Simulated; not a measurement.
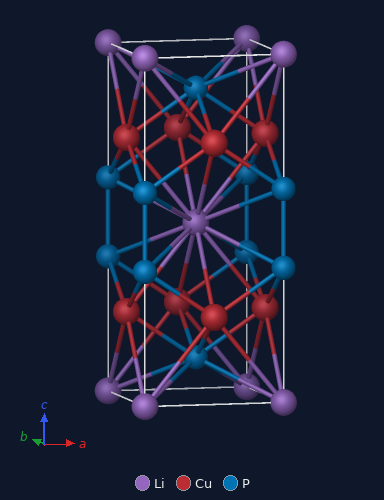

Crystal structure, ball-and-stick style, seen slightly off an axis. The conventional unit cell is outlined; an atom on or near a face, edge or corner is repeated at each equivalent position. Cell: a = 3.90 Å, b = 3.90 Å, c = 9.53 Å, α = 90.00°, β = 90.00°, γ = 90.00°.

Provenance: a structure as deposited in the Crystallography Open Database. Earlier steps of the study may have refined or changed the cell and positions. The program was used for an electronic-structure calculation on it.

What is this?

Answer. Formula: LiCu$_{2}$P$_{2}$. It belongs to space group I4/mmm (No. 139) and has a body-centred tetragonal lattice. Its structure type: ThCr₂Si₂ type. With Z = 2, the cell contains 2 Li, 4 Cu, 4 P. About every Li there are eight Cu and eight P (about 3.1 Å to Cu, 3.0 Å to P). P is linked to four Cu, four Li and one P (about 2.3 Å to Cu, 3.0 Å to Li, 2.2 Å to P). Some metal-metal contacts may not be counted. The bonds build a three-dimensional framework.

Calculation details: DFT PBE, scalar-relativistic, plane waves, PAW; a cutoff energy of 420 eV, k-points about 0.16 Å⁻¹ apart, Gaussian smearing of 0.1 eV, no spin polarisation.

Metal or not?

Answer. No gap: in this calculation bands cross the Fermi level.

How charged are the atoms, by the Bader scheme?

Answer. Li +0.89 e; Cu +0.18 e; P -0.63 e.

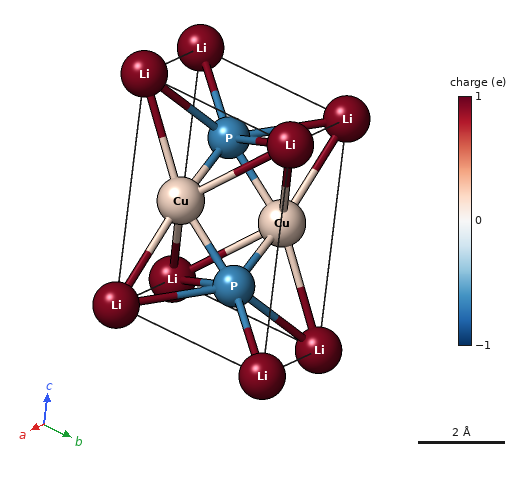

The atoms coloured by those charges. The run's cell of 5 atoms is drawn in a reduced setting, so axes and origin can differ from the first picture.

Is this the optimised geometry for these settings?

Answer. Yes. All forces vanish to within 0.01 eV/Å. The pressure is 0.0 GPa, close to zero.

Run time: the PBE single point behind this (5 atoms in its input) took 2 min (wall time) on one thread (processor not recorded). The program was a development build.
